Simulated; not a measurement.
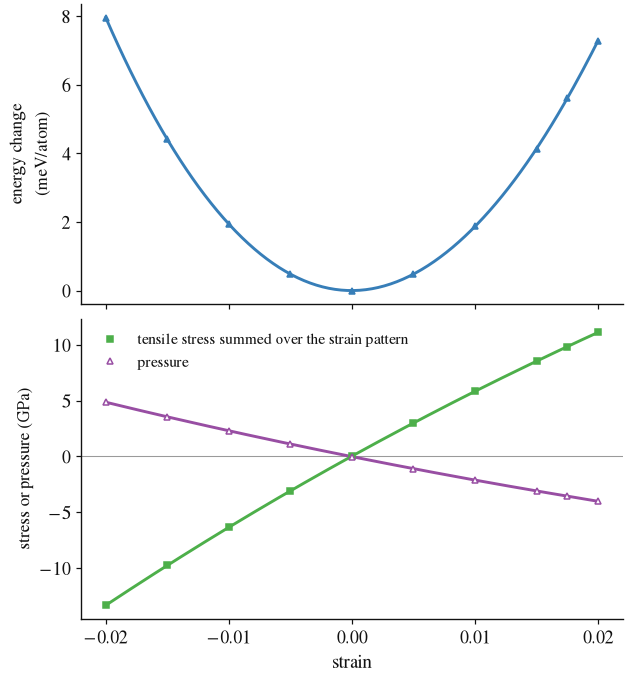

Plotted: energy change, tensile stress summed over the strain pattern and pressure against strain for MgO₂, space group R-3m (No. 166).

The given structure:
```yaml
crystal:
  lattice:
    - [1.58382, 0.91442, 3.45737]
    - [-1.58382, 0.91442, 3.45737]
    - [0.00000, -1.82884, 3.45737]
  atoms:
    - { symbol: Mg, position: [0.00000, 0.00000, 0.00000] }
    - { symbol: O, position: [0.42914, 0.42914, 0.42914] }
    - { symbol: O, position: [0.57086, 0.57086, 0.57086] }
```

Method: homogeneous strain of a crystal along one Voigt pattern with engineering shear, fractional coordinates fixed, by plane-wave density functional theory with PAW datasets, free energies less that of the undisturbed cell, pressure positive in compression; scalar-relativistic. Level: PBEsol, no spin polarisation.

- wave cutoff: 420 eV
- k mesh: 12×12×12
- occupations: Gaussian
- smearing width: 0.05 eV
- k shift: (0, 0, 0) (mesh steps)
- start: relaxed
- strain pattern: (1, 1, 0, 0, 0, 0) (xx yy zz yz xz xy with engineering shear)

### Is the starting structure at a minimum along this coordinate?

Yes: the energy rises on both sides of the starting structure, which is therefore a minimum along this path.

### Read off the course of the tensile stress summed over the strain pattern.

It rises from −13.3 GPa at strain −0.0200 to 11.1 GPa at 0.0200, and changes sign near 0.0000.

### Read off the course of the pressure.

It falls from 4.862 GPa at strain −0.0200 to −4.015 GPa at 0.0200, and changes sign near −0.0001.

### What does the calculation give for the slope of tensile stress?

608 GPa.

### What does the calculation give for the second derivative of tensile stress?

−5680 GPa.

Cost: 10 of the runs behind this (PBEsol single point; inputs of 3 atoms) took 2.7 to 2.9 s of wall time each (median 2.8 s), on one thread of Intel Xeon Platinum 8488C (Sapphire Rapids). Launch command: `dft run input.yaml --threads 1 --pin off --max-ram 2560MiB --backend cpu --events-out ev --progress --plain --runs-dir out`. The hosts were shared with other jobs. The program was a development build.
